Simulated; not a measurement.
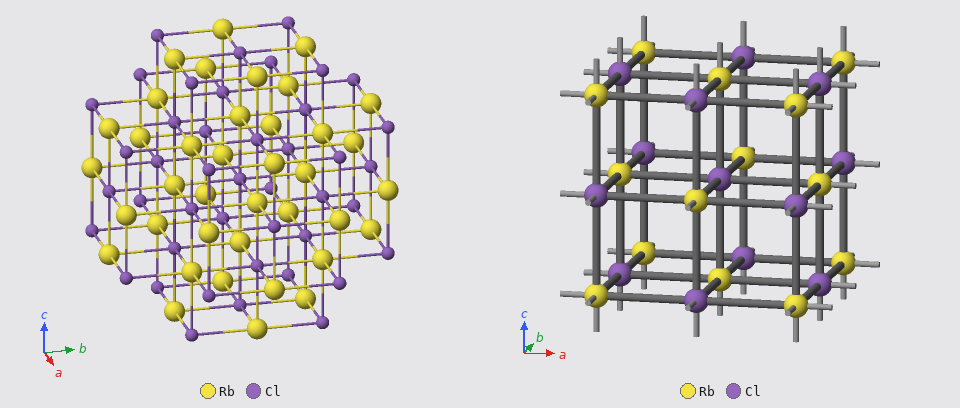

Left: the structure. Right: its underlying net. Nodes are coloured by element. Short stubs are edges that leave the cut-out.

System RbCl (space group Fm-3m, No. 225); source of the atomic positions: a calculation's input that goes back to an entry of the Crystallography Open Database (an earlier step may have relaxed or displaced it).

Bonds are taken as Cl–Rb below 3.7 Å; no other contact counts. Simplification: prune 0- and 1-connected atoms, fold 2-connected ones into links.

The result is a uninodal 6-connected, three-periodic net: Rb and Cl are 6-connected nodes. It is the pcu net, known from NaCl, ReO3 and the B-X framework of perovskite. It is a single net, without interpenetration.

```
     node  links  point symbol  coordination sequence
Rb and Cl      6        4¹²·6³         6 18 38 66 102
```
